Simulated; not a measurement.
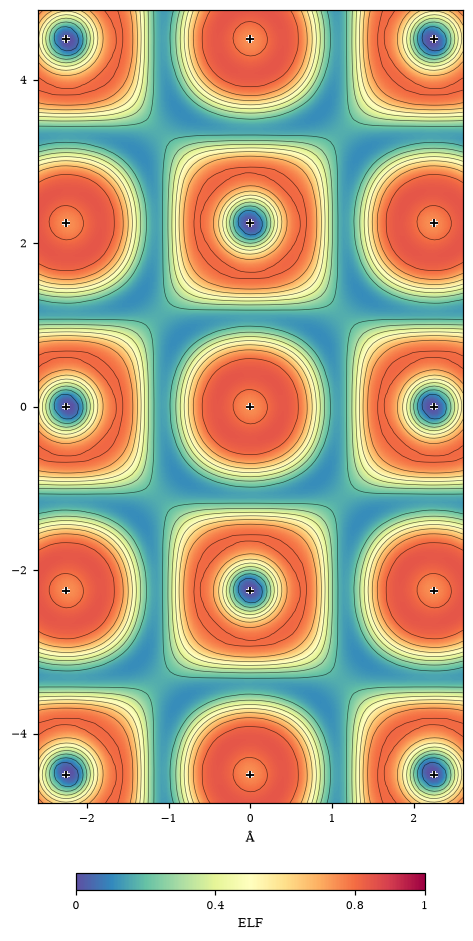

The ELF on a plane through atoms (crosses mark nuclei in the plane).

Theory: DFT PBEsol, scalar-relativistic, plane waves, PAW.

Candidates:
A. TiAl2, a = 3.91 Å, b = 12.06 Å, c = 3.97 Å, α = 90.00°, β = 90.00°, γ = 90.00°. Space group Cmmm; computed without spin polarisation.
B. HfN, a = 4.50 Å, b = 4.50 Å, c = 4.50 Å, α = 90.00°, β = 90.00°, γ = 90.00°. Space group Fm-3m; a cell that goes back to a database of computed crystals (as listed there, or changed since), not necessarily the ambient phase; computed without spin polarisation.

Q: Which candidate gave the map?

A: Candidate B: HfN on the (001) plane of the conventional cell, which holds Hf and N. Hf–N (2.25 Å): the ELF peaks at about 0.80 in the valence shell of N, 0.6 Å from its nucleus, and drops to about 0.15 between the two atoms (no localised pair shows between them). Hf–Hf (3.18 Å): the ELF is about 0.15 at the midpoint: no shared electron pair shows on this line.

Time and hardware: of two timed runs behind this (PBEsol cell relaxation; inputs of 2 to 6 atoms), the shorter took 22 s of wall time and the longer 28 s, on 1 to 2 threads of Arm Neoverse V1 or Intel Xeon 6975P-C (Granite Rapids). The hosts were shared with other jobs. The program was a development build.
